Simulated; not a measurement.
ZnS: single-point calculation (part 1 of 3)

The run: single-point calculation of ZnS (slab, 16 atoms in the cell). Method and program: DFT PBEsol, scalar-relativistic, plane waves, PAW, spin-polarised.

The structure derives from an entry of the Crystallography Open Database. It belongs to a series of runs on one base structure; here: spin: collinear. Figures and captions count atoms from 1; the log counts them from 0 in places.

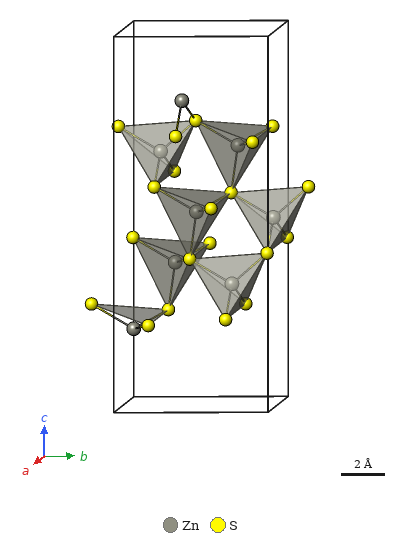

Fig. 1: The structure (polyhedral view of the cell of the calculation, with the vacuum cut short, seen slightly off an axis; polyhedra are completed across the faces of the cell). An atom can appear more than once, as a periodic image.

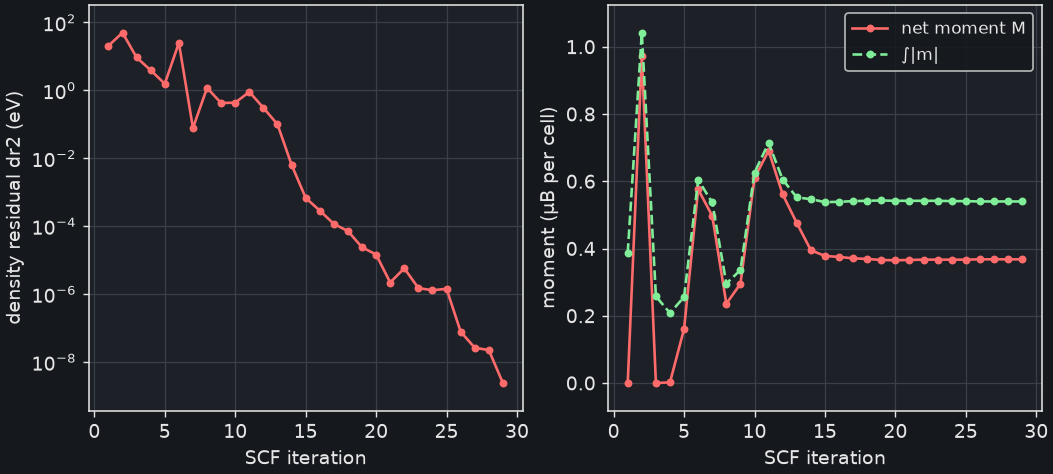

Fig. 2: Convergence of the self-consistent field: density residual dr2 and magnetic moment against the SCF iteration. The residual falls unevenly and jumps up by a factor of two or more 5 times on the way down. The net moment goes from 0.0 to 0.4 μB per cell, with excursions between 0.0 and 1.0 on the way.

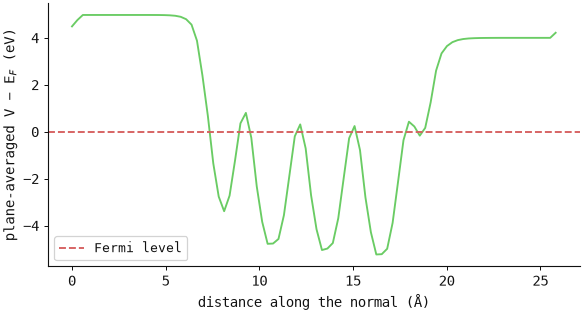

Fig. 3: Plane average of the electrostatic potential energy of an electron across the cell, from the Fermi level. The vacuum level lies 4.00 eV above the Fermi level on the upper side and 4.98 eV on the lower.

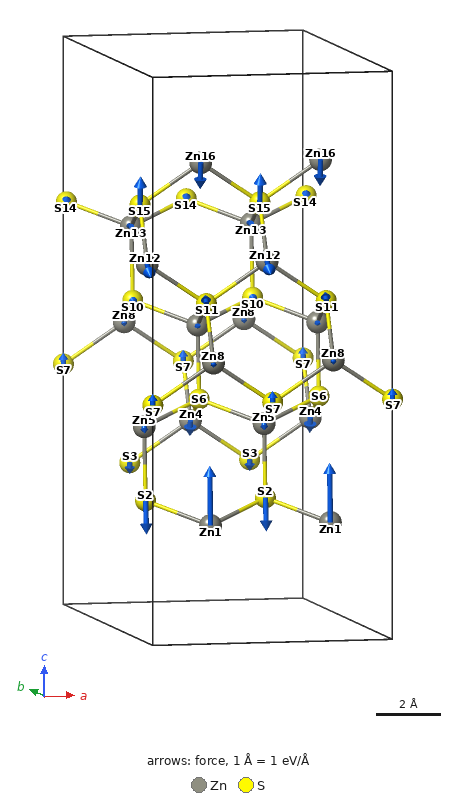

Fig. 4: Forces on the atoms as blue arrows (ball-and-stick view of the 2 × 1 repeat of the cell, with the vacuum cut short, seen slightly off an axis; atoms are numbered from 1 in the order of the input); the smallest are left out. The largest act on Zn1 (1.88 eV/Å); S2 (1.06 eV/Å); Zn13 (1.00 eV/Å); S15 (0.95 eV/Å), among others. The geometry is not a stationary point of this energy.

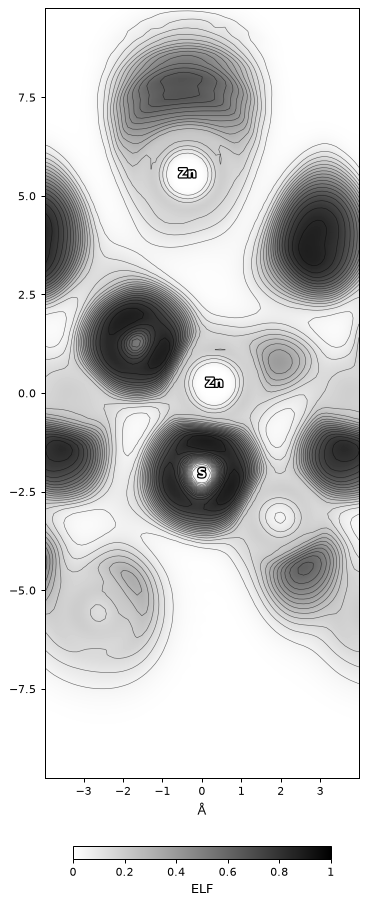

Fig. 5: ELF on the (11̄0) plane of the calculation cell, a cut from vacuum to vacuum. Zn–S (2.32 Å): the ELF is about 0.55 at the midpoint (no shared pair; the contact is polar). The plotted fields are those of the smooth pseudo-waves, so they aren't physical inside the PAW spheres.

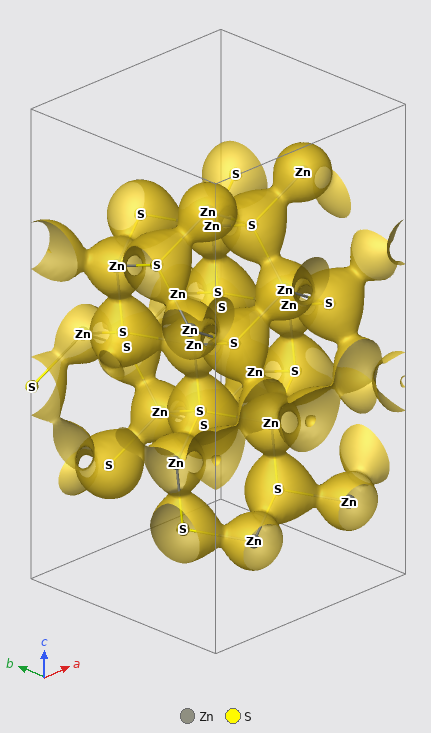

Fig. 6: Isosurface of the valence charge density (pseudo) at 0.4 e/Å³ (yellow), seen at an oblique angle. Sticks mark near contacts. At this value the density is joined into sheets; it holds about 80 % of the electrons treated as valence. On the grid the lowest density along these lines, outside the cores, is 0.48 e/Å³ (Zn–S, 2.32 Å).

The input that produced these results follows, with the program's output.

## Input
```yaml
crystal:
  lattice:
    - [3.781569491, 0.0, 0.0]
    - [-1.8907847455, 7.019744276, 0.0]
    - [0.0, 0.0, 26.1039951859]
  atoms:
    - { symbol: Zn, position: [0.5341460604, 0.0682921208, 0.2873123423], spin: 1.0 }
    - { symbol: S, position: [0.1196649916, 0.2393299832, 0.3103321756], spin: 1.0 }
    - { symbol: S, position: [0.3878026662, 0.7756053324, 0.3288267545], spin: 1.0 }
    - { symbol: Zn, position: [0.8748344333, 0.7496688665, 0.3797852369] }
    - { symbol: Zn, position: [0.1429721078, 0.2859442157, 0.3982798159] }
    - { symbol: S, position: [0.7284910391, 0.4569820781, 0.4212996492] }
    - { symbol: S, position: [0.9966287136, 0.9932574273, 0.4397942281] }
    - { symbol: Zn, position: [0.4836604807, 0.9673209614, 0.4907527105] }
    - { symbol: Zn, position: [0.7517981553, 0.5035963106, 0.5092472895] }
    - { symbol: S, position: [0.3373170865, 0.674634173, 0.5322671228] }
    - { symbol: S, position: [0.6054547611, 0.2109095222, 0.5507617017] }
    - { symbol: Zn, position: [0.0924865282, 0.1849730563, 0.6017201841] }
    - { symbol: Zn, position: [0.3606242027, 0.7212484055, 0.6202147631] }
    - { symbol: S, position: [0.946143134, 0.8922862679, 0.6432345964] }
    - { symbol: S, position: [0.2142808085, 0.4285616171, 0.6617291753] }
    - { symbol: Zn, position: [0.7013125756, 0.4026251512, 0.7126876577], spin: 1.0 }
basis:
  ecutwfc: 420
kpoints:
  mp_grid: { grid: [7, 4, 1] }
hamiltonian:
  xc: pbesol
scf:
  occupations: { method: gaussian, width: 0.05 }
output:
  forces: true
  stress: true
  eigenvalues: true
  populations: true
  write_density: true
  write_potential: true
  elf: true
  volumetric_format: npy
magnetization:
  spin_polarized: true
efield:
  axis: 3
  dipole_correction: true
  ramp_width: 0.04
```

Launched with:
```bash
dft run input.yaml --threads 2 --pin off --max-ram 5120MiB --backend cpu --events-out ev --progress --plain --runs-dir out
```

## Output
```
Warning: crystal.symmetry: narrowed to the stabiliser of the k-point mesh — unitary ops 2 → 1; excluded 1 operation that carries a point of the 7×4×1 mesh (shift [0, 0, 0]) off the mesh (the run samples exactly the mesh kpoints.mp_grid names, as under crystal.symmetry.detect: false, and its converged state has the mesh's symmetry, not the crystal's; ε∞, the Born charges and the force constants of a linear response (`dielectric:` by the response, `phonons.method: dfpt`) are averaged over those of the crystal's operations that the state keeps within a tolerance, where `mesh_tensors`, `unaveraged_element` or `gamma_mean_max_change_ev_ang2` stands beside them; a row that `dielectric.field_direction` solves alone is averaged likewise, with nothing beside; a Γ-centred mesh of equal divisions is mapped onto itself by every operation and keeps the whole group, as does a half-shifted one under kpoints.further_shifts: images)
Engine: dft, x86_64-unknown-linux-gnu
Pseudopotentials: kind: paw
Pseudopotential: Zn, paw, valence charge 12, recommended cutoff 420 eV (normal), Zn.paw
Pseudopotential: S, paw, valence charge 6, recommended cutoff 420 eV (normal), S.paw
Functional definition: PBEsol
  exchange = pbesol_x
  correlation = pbesol_c
Crystal: 16 atoms, lattice volume = 692.948 Å³
Basis set: ecut = 420 eV, 13575 PW (Γ), exchange–correlation on 54×100×360 points (8 copies of the dense FFT grid, shifted against one another)
Bands: 90, of which v1, the nominal top of the filled ones, is band 72 counted from 1 (71 counted from 0)
Symmetry: 1 space group operations
k-points: 15 of 28 (time reversal used)
Non-local potential: Zn, projectors of the file, l = 0: 2, l = 1: 2, l = 2: 3, l = 3: 1
Non-local potential: S, projectors of the file, l = 0: 2, l = 1: 2, l = 2: 2
PAW form: soft (Blöchl's): semilocal exchange-correlation on the pseudo side does not see the compensation charge
PAW frozen core: Zn, regenerated for the run's functional, and the local potential with it (the file was generated under x = pbe(κ = 0.804, μ = 0.2195149727645171), c = pbe(β = 0.06672455060314922))
PAW frozen core: S, regenerated for the run's functional, and the local potential with it (the file was generated under x = pbe(κ = 0.804, μ = 0.2195149727645171), c = pbe(β = 0.06672455060314922))
PAW one-centre angular grid: Zn, 590 points (default); XC on 64 Gauss nodes
PAW one-centre angular grid: S, 110 points (default); XC on 64 Gauss nodes
Initial density: superposition of atomic densities (neutral atoms: chi_scale 0, normalization atom)
Starting moments: Σ|m| = 4 μB on 4 of 16 sites
Initial wavefunctions: pseudopotential atomic-orbital guess
Functional: x = pbesol(κ = 0.804, μ = 0.12345679012345678), c = pbesol(β = 0.046)
```

Run time: the PBEsol single point behind this (16 atoms in its input) took 1.9 min of wall time on 2 threads of AMD EPYC 9R45 (Zen 5), with a peak memory of 2 GiB. The host was shared, so the time is rough. The program was a development build.
